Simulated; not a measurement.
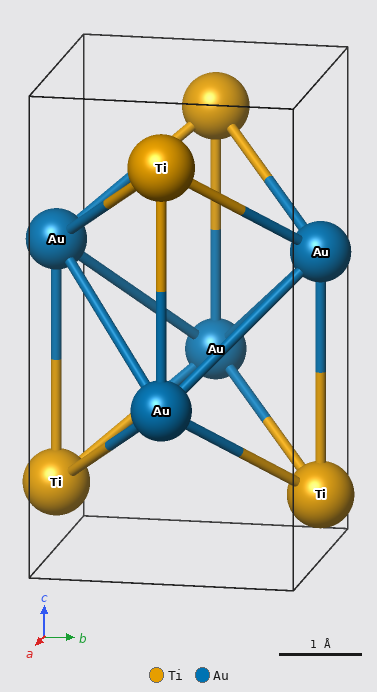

Reference structure: a symmetric starting cell of TiAu. A ball-and-stick model of the cell of the calculation, seen slightly off an axis.

The calculation used an electronic-structure code, DFT PBE, scalar-relativistic, plane waves, PAW. (plane-wave cutoff 420 eV; k-point mesh 12 × 12 × 8; occupations gaussian; smearing width 0.1 eV; no spin polarisation)

The variant: The cell is strained by +1.3 % along c and −0.2 % across it (volume +0.8 %) and atoms are displaced by up to 0.12 Å (root mean square over those that move 0.10 Å) relative to the cell: Au3 0.12 Å along +c, Ti2 0.08 Å along −c. No relaxation follows. The starting cell wasn't computed here and needn't be at equilibrium, so the pressure needn't be due to the change alone.

The input:
```yaml
crystal:
  lattice:
    - [3.3143219734, 0.0, 0.0]
    - [0.0, 3.3143219734, 0.0]
    - [0.0, 0.0, 6.1798798059]
  atoms:
    - { symbol: Ti, position: [0.0, 0.5, 0.8774751295] }
    - { symbol: Ti, position: [0.5, 0.0, 0.1225248705] }
    - { symbol: Au, position: [0.0, 0.5, 0.3795435878] }
    - { symbol: Au, position: [0.5, 0.0, 0.6204564122] }
basis:
  ecutwfc: 420
kpoints:
  mp_grid: { grid: [12, 12, 8] }
hamiltonian:
  xc: pbe
scf:
  occupations: { method: gaussian, width: 0.1 }
output:
  forces: true
  stress: true
  eigenvalues: true
  populations: true
```

Launched with:
```bash
dft run input.yaml --threads 1 --pin off --max-ram 1331MiB --backend cpu --events-out ev --progress --plain --runs-dir out
```

### Predict the response.

The pressure is 2.0 GPa (not all of it need come from the change, since the unchanged cell can be under pressure at this level too). The principal stresses (compression positive) are 0.2 GPa along c and 2.9 GPa across it. The largest forces, 1.5 eV/Å, act on Au3 and Au4; on Au3 it points along −c. The forces point straight back along the displacements (cosine −1.00). Among the bonded contacts that change: Au–Au 2.902 → 2.776 Å, Au–Ti 2.721 → 2.831 Å, Ti–Ti 2.873 → 2.790 Å, Au–Ti 3.026 → 3.103 Å. The space group stays P4/nmm (No. 129).

Drawn alike, the variant:

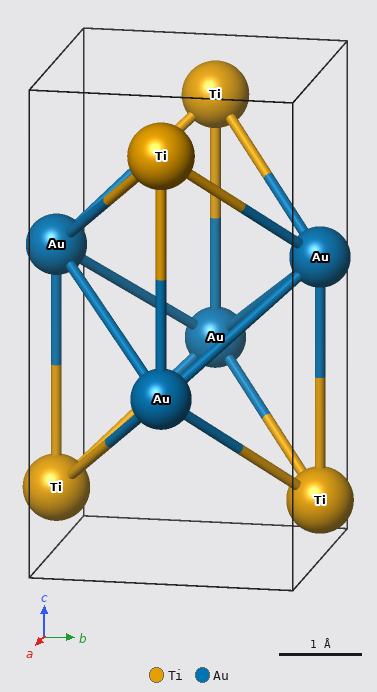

Time and hardware: the PBE single point behind this (4 atoms in its input) needed 39 s of wall time on one thread (processor not recorded). The program was a development build.
